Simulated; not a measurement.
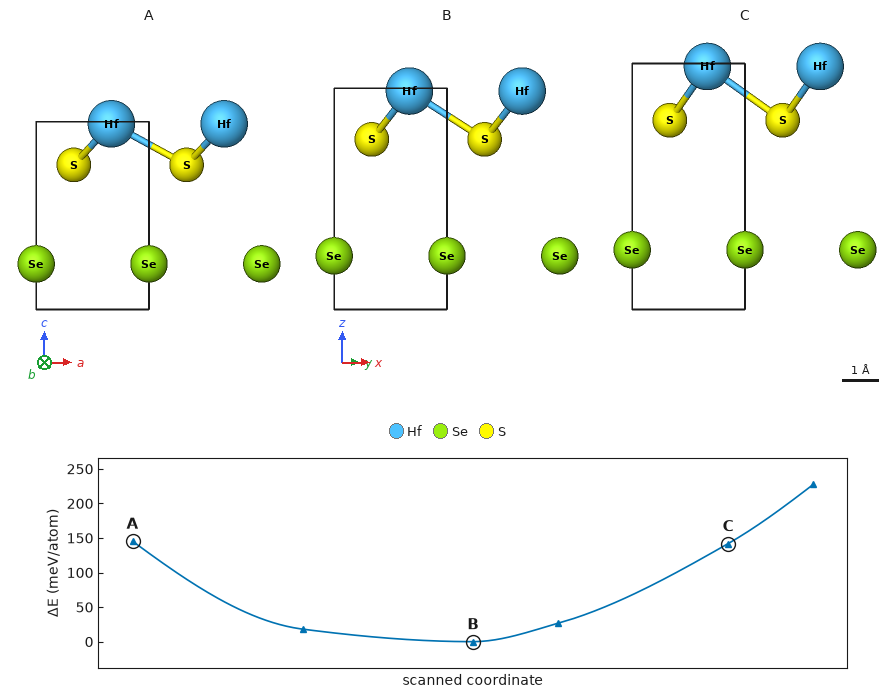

Frames of a one-coordinate scan of crystalline HfSeS (P3m1). x, y and z are the Cartesian axes of the input. Style: ball-and-stick. Shown: the cell of the calculation, repeated 2 × 2 × 1 with one cell outlined, along the b axis.

The calculation used an electronic-structure code, DFT LDA, scalar-relativistic, plane waves, PAW. Settings: plane-wave cutoff 420 eV; k-point mesh 9 × 9 × 6; occupations gaussian; smearing width 0.05 eV; no spin polarisation. Energies (free energies at the smearing named) are counted from the cell as listed in its source, which wasn't relaxed.

Which coordinate changes from frame to frame?

Answer. The cell is strained along z alone, with the atoms kept at their fractional coordinates. In the frames the strain is −0.15 (A), 0.00 (B), 0.1125 (C). Of the computed points the lowest is at the strain 0.00, 0.0 meV/atom. The unrelaxed reference is under a pressure of −3.7 GPa, which tilts the curve. The distortion keeps the space group P3m1. At the strain −0.15 the cell of the drawing goes c 6.283 → 5.341 Å.

Timing: 6 of the runs behind this (LDA single point; inputs of 3 atoms) needed 12 to 15 s of wall time each (median 14 s), on one thread (processor not recorded). Launch command: `dft run input.yaml --threads 1 --pin off --max-ram 1228MiB --backend cpu --events-out ev --progress --plain --runs-dir out`. The program was a development build.
